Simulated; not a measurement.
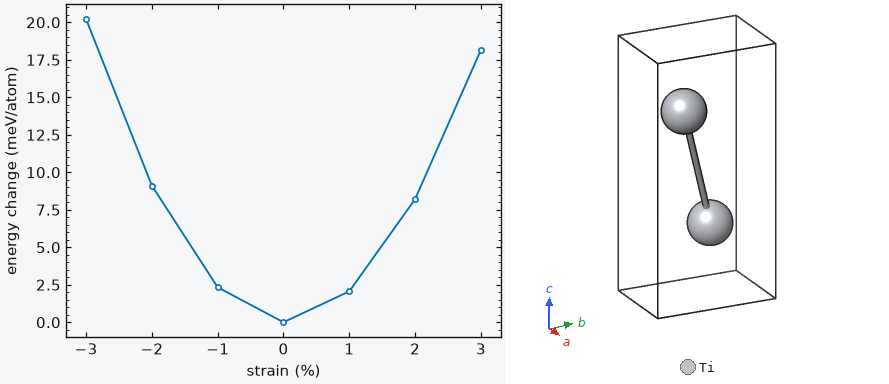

Plotted: energy change against strain for Ti, space group P6_3/mmc (No. 194). The cell is drawn beside the plot.

Starting cell:
```xyz
2
Lattice="2.9004 0.0000 0.0000 -1.4502 2.5119 0.0000 0.0000 0.0000 4.5910" Properties=species:S:1:pos:R:3 pbc="T T T"
Ti    0.0000    1.6746    1.1477
Ti    1.4502    0.8373    3.4432
```

Computed with an electronic-structure code: energy, stress and cell of a relaxed crystal along a series of strains, atoms and what the cell freedom names relaxed within the symmetry; stress is positive in compression; plane waves with PAW datasets, Γ-centred k mesh; energies extrapolated to zero smearing. Level: PBEsol, no spin polarisation.

wave cutoff 420 eV; k mesh 24×24×12; occupations Gaussian; smearing width 0.1 eV; strain kind biaxial in the ab plane; cell freedom length and tilt of c free.

From this curve and the settings, what does the calculation give for the volume change, c/a and stress xx at the same points?

The volume change rises from −3.39 % at strain −3 % to 3.53 % at 3 %. The c/a falls from 1.6755 at strain −3 % to 1.4997 at 3 %. The stress xx falls from 6.44 GPa at strain −3 % to −5.59 GPa at 3 %, and changes sign near 0 %.

| strain (%) | volume change (%) | c/a | stress xx (GPa) |
| --- | --- | --- | --- |
| −3 | −3.39 | 1.6755 | 6.44 |
| −2 | −2.31 | 1.6429 | 4.29 |
| −1 | −1.20 | 1.6118 | 2.16 |
| 0 | 0.00 | 1.5829 | 0.03 |
| 1 | 1.17 | 1.5543 | −1.97 |
| 2 | 2.35 | 1.5266 | −3.84 |
| 3 | 3.53 | 1.4997 | −5.59 |

Wall times with 2 atoms in the input: PBEsol single point, 9.8 s; PBEsol cell relaxation (6 runs), 47 to 49 s each. They ran on one thread of Arm Neoverse V2. Launch command: `dft run input.yaml --threads 1 --pin off --max-ram 2560MiB --backend cpu --events-out ev --progress --plain --runs-dir out`. The times give a sense of scale, and aren't a controlled comparison. The hosts were shared with other jobs. The program was a development build.
